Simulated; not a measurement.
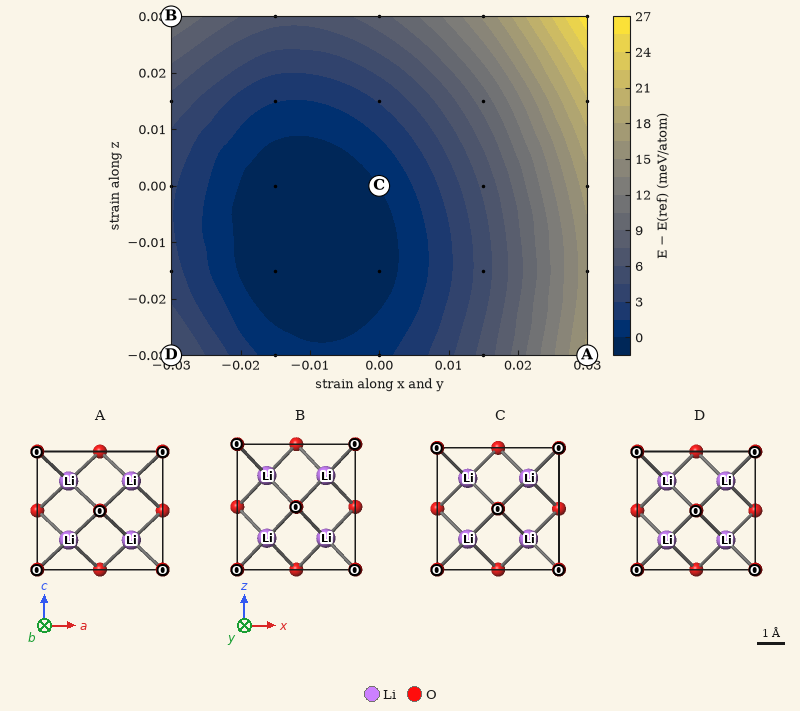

A scan of a crystal of Li2O (Fm-3m): the cell is strained equally along x and y and separately along z, with the atoms kept at their fractional coordinates. x, y and z are the Cartesian axes of the input. The map is interpolated between the computed points (dots). The lettered frames are marked on it. Style: ball-and-stick. Shown: the conventional cell (4 times the calculation's cell), along the b axis. Lengths and directions refer to the drawn axes.

Method: DFT r2SCAN, scalar-relativistic, plane waves, PAW. Set-up: plane-wave cutoff 500 eV; k-point mesh 8 × 8 × 8; occupations gaussian; smearing width 0.05 eV; no spin polarisation. Energies (free energies at the smearing named) are counted from the cell as listed in its source, which wasn't relaxed.

Where is the lowest point of the map, and what else does it tell?

In pairs of (strain along x and y; strain along z): the lowest computed point lies at (−0.015, −0.015) (−1.4 meV/atom), the highest at (0.030, 0.030) (26.5 meV/atom). The valley is tilted: raising the in-plane strain is made harder by raising the strain along z. Over the ranges scanned the energy rises more along the first axis, the in-plane strain. The pressure runs from −8.2 GPa at (0.030, 0.030) to 6.0 GPa at (−0.030, −0.030). The frames lie at A (0.030, −0.030): 16.8 meV/atom, B (−0.030, 0.030): 10.2 meV/atom, C (0.000, 0.000): 0.0 meV/atom, D (−0.030, −0.030): 6.5 meV/atom.

Cost: 25 of the runs behind this (r2SCAN single point; inputs of 3 atoms) needed 1.4 to 3 s of wall time each (median 2.2 s), on one thread of Arm Neoverse V1. Launch command: `dft run input.yaml --threads 1 --pin off --max-ram 2560MiB --backend cpu --events-out ev --progress --plain --runs-dir out`. The hosts were shared, so the times are rough. The program was a development build.
